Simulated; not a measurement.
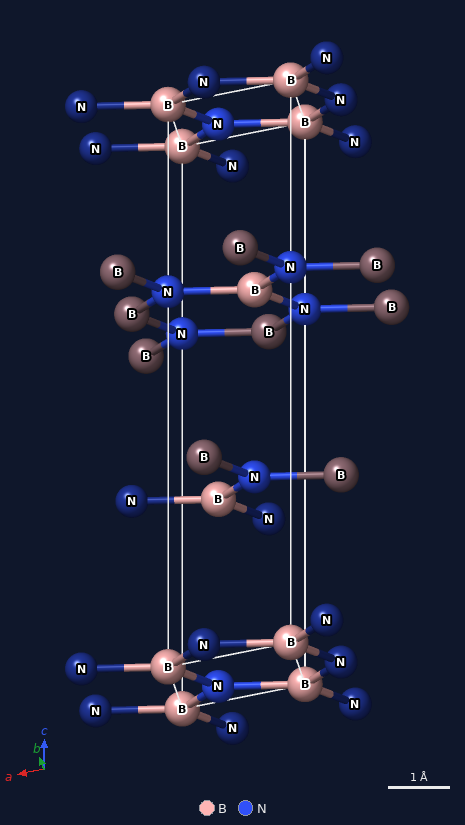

Crystal structure, ball-and-stick style, seen from a general direction. The wireframe shows the conventional unit cell. Atoms just outside the outline that bond to atoms inside are added, in fainter colours.

BN, space group R3m (No. 160), a = 2.49 Å, b = 2.49 Å, c = 9.68 Å, α = 90.00°, β = 90.00°, γ = 120.00°.

Setup: unnamed code, DFT LDA, scalar-relativistic, plane waves, PAW; 420 eV cutoff, k-points about 0.25 Å⁻¹ apart, Gaussian smearing of 0.02 eV, no spin polarisation.

> Does it come out as a metal, or with a gap?

An insulator at this level, with a gap of 4.04 eV on the k-mesh (the true edges may lie between mesh points, so the gap can be somewhat smaller).

The initial geometry was a structure listed in the Materials Project. This is the structure after a relaxation with DFT LDA, scalar-relativistic, plane waves, PAW.

A run of the LDA cell relaxation behind this (2 atoms in its input) took 73 s of wall time on one thread of AMD EPYC (Zen 3), with a peak memory of 0.35 GiB. The host was shared, so the time is rough. The program was a development build.
